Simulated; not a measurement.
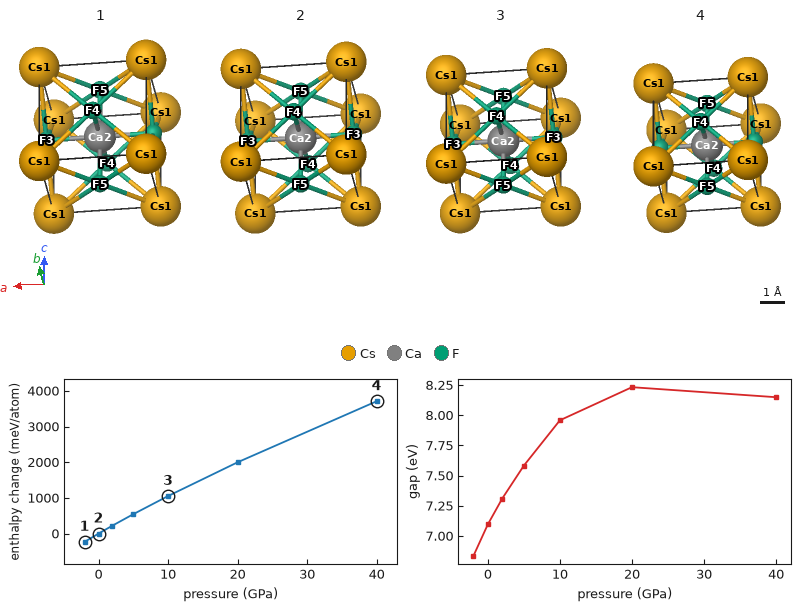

Members of a series of calculations on a crystal of CsCaF$_{3}$ (set up in Pm-3m), marked on the first curve. The picture is a ball-and-stick view of the cell of the calculation, seen from a free direction.

Method: DFT PBEsol, scalar-relativistic, plane waves, PAW. Settings: plane-wave cutoff 420 eV; k-point mesh 6 × 6 × 6; occupations gaussian; smearing width 0.02 eV; no spin polarisation.

**How does the crystal respond to pressure?**

The structure is relaxed at several pressures. 1 (pressure −2.0 GPa): enthalpy change −231 meV/atom, volume 18.91 Å³ per atom, gap 6.83 eV. 2 (pressure 0.0 GPa): enthalpy change 0.0 meV/atom, volume 18.15 Å³ per atom, gap 7.10 eV. 3 (pressure 10.0 GPa): enthalpy change 1052 meV/atom, volume 15.84 Å³ per atom, gap 7.96 eV. 4 (pressure 40.0 GPa): enthalpy change 3708 meV/atom, volume 12.99 Å³ per atom, gap 8.15 eV. The rest compares 1 with 4. The drawn cell changes as follows: a = b = c 4.556 → 4.019 Å (−11.8 %); the volume changes by −31.3 %. Among the bonded contacts that change: Cs–F 3.221 → 2.842 Å, Ca–F 2.278 → 2.010 Å.

Time and hardware: 7 of the runs behind this (inputs of 5 atoms) took 6.2 to 13 s of wall time each (median 7.7 s), on one thread of Intel Xeon 6975P-C (Granite Rapids). Of these: PBEsol cell relaxation, 11 s. The hosts were shared with other jobs. The program was a development build.
